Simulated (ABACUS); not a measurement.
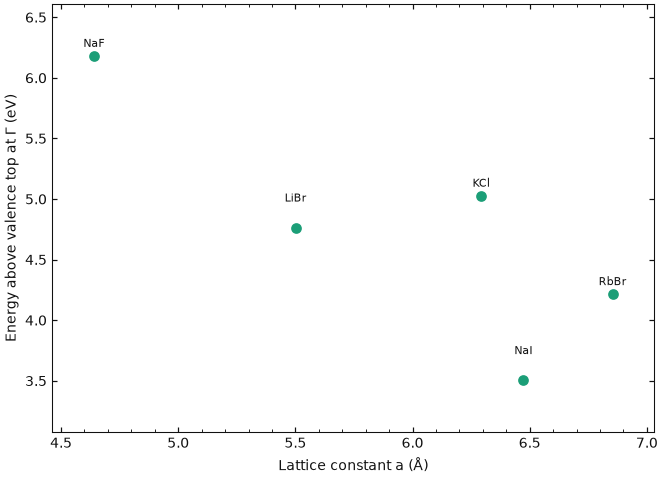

Lowest conduction level at Γ, counted from the valence-band top at Γ, for five rocksalt crystals against the lattice constant, each in its database cell. All by ABACUS with PBEsol, without spin-orbit coupling, no moments; potentials: PseudoDojo NC SR 0.4.1 PBEsol standard (NaF, LiBr and NaI); GBRV ultrasoft 1.5 PBEsol (KCl); SPMS ONCV 1.0 PBE (RbBr).

**Does the value at Γ follow the lattice constant?**

Loosely: it tends to fall by about 0.9 eV per Å (correlation −0.83). That rests on NaF alone: without it the correlation is −0.48. More than one element changes from compound to compound, so size isn't the only cause. The lowest value is 3.51 eV (NaI) and the highest 6.18 eV (NaF).

```csv
compound,a (Å),k mesh,Γ (eV)
NaF,4.640,10×10×10,6.18
LiBr,5.501,8×8×8,4.77
KCl,6.293,6×6×6,5.03
NaI,6.473,7×7×7,3.51
RbBr,6.854,6×6×6,4.21
```

LDA, GGA and most meta-GGA functionals understate gaps. Spin-orbit coupling is left out, which matters for I and Br. RbBr: the potentials were made for another functional. The cells aren't all at rest for this functional, so they lie at different pressures.

Wall times with 2 atoms in the input: PBEsol single point (3 runs), 3.3 to 13 s each; PBEsol band structure (2 runs), 9.7 to 15 s each. They ran on 4 MPI ranks of various AMD EPYC and Intel Xeon processors. The times give a sense of scale, and aren't a controlled comparison. The hosts were shared with other jobs, which can slow a run.
